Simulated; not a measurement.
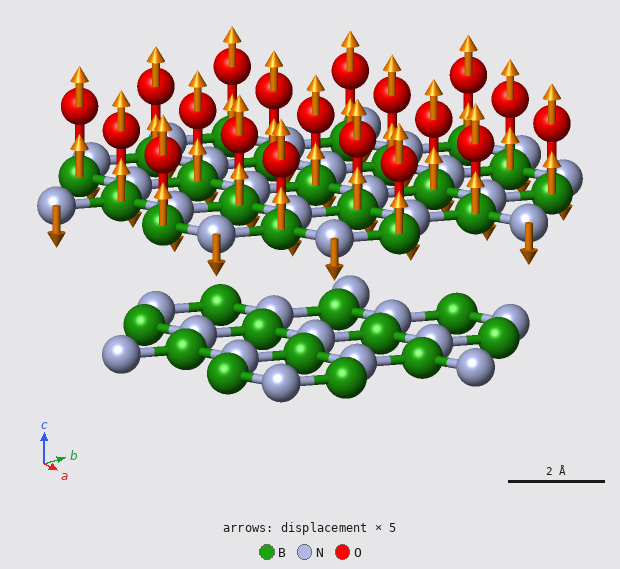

A constrained relaxation of a slab of composition B$_{5}$N$_{5}$O (cut from the P-6m2 phase). The starting structure is drawn; orange arrows show the displacements, 5 times their true length.

A ball-and-stick model of the atoms within 5.8 Å of the atom that moves most (axes of the 3 × 3 repeat of the cell, outlined in the plane, without the vacuum), seen slightly off an axis.

Case: O put at a top B site. The slab is the (0 0 1) face of BN with O on it. 4 atoms are held fixed.

The calculation used DFT PBE+D3(BJ), scalar-relativistic, plane waves, PAW.

Input
```yaml
crystal:
  lattice:
    - [2.5061232935, 0.0, 0.0]
    - [-1.2530616468, 2.1703664372, 0.0]
    - [0.0, 0.0, 32.1947137656]
  atoms:
    - { symbol: B, position: [0.0, 0.0, 0.2640184988] }
    - { symbol: "N", position: [0.6666666667, 0.3333333333, 0.2640184988] }
    - { symbol: B, position: [0.3333333333, 0.6666666667, 0.3664787495] }
    - { symbol: "N", position: [0.0, 0.0, 0.3664787495] }
    - { symbol: B, position: [0.0, 0.0, 0.4689390001] }
    - { symbol: "N", position: [0.6666666667, 0.3333333333, 0.4689390001] }
    - { symbol: B, position: [0.3333333333, 0.6666666667, 0.5713992507] }
    - { symbol: "N", position: [0.0, 0.0, 0.5713992507] }
    - { symbol: B, position: [0.0, 0.0, 0.6738595014] }
    - { symbol: "N", position: [0.6666666667, 0.3333333333, 0.6738595014] }
    - { symbol: O, position: [0.0, 0.0, 0.7204510012], spin: 2.0 }
basis:
  ecutwfc: 420
kpoints:
  mp_grid: { grid: [12, 12, 1] }
hamiltonian:
  xc: pbe
  dispersion: d3bj
scf:
  occupations: { method: gaussian, width: 0.05 }
output:
  forces: true
  eigenvalues: true
  populations: true
magnetization:
  spin_polarized: true
relax:
  adjacent_minimum: "off"
  f_tol: 0.03
  max_steps: 70
  constraints: [{ sites: [0, 1, 2, 3] }]
efield:
  axis: 3
  dipole_correction: true
```

Q: Describe the change and its energy.

A: The largest moves, 0.18 Å, are those of B9 and N10. B9 goes along the normal (+c). Largest moves by element: B 0.18 Å, N 0.18 Å, O 0.17 Å. The lattice vectors keep their values. Some distances before and after: B9–N10 1.447 → 1.492 Å, B9–O11 1.500 → 1.490 Å. Bond angles that change, for instance: N10–B9–O11 90.0° → 104.1°, N10–B9–N10 120.0° → 114.2°, B9–N10–B9 120.0° → 114.2°. Over 5 accepted moves (6 points after the start) the energy falls by 1.163 eV per cell of the calculation. Largest force component: 6 eV/Å at the start, 0.025 eV/Å at the end. 1 step only repeated the SCF at the same geometry. The run took roughly 2.7 core-minutes on a shared host.

Limits of the set-up: the periodic images lie only 2.5 Å apart, so the values are limited by the cell's size.
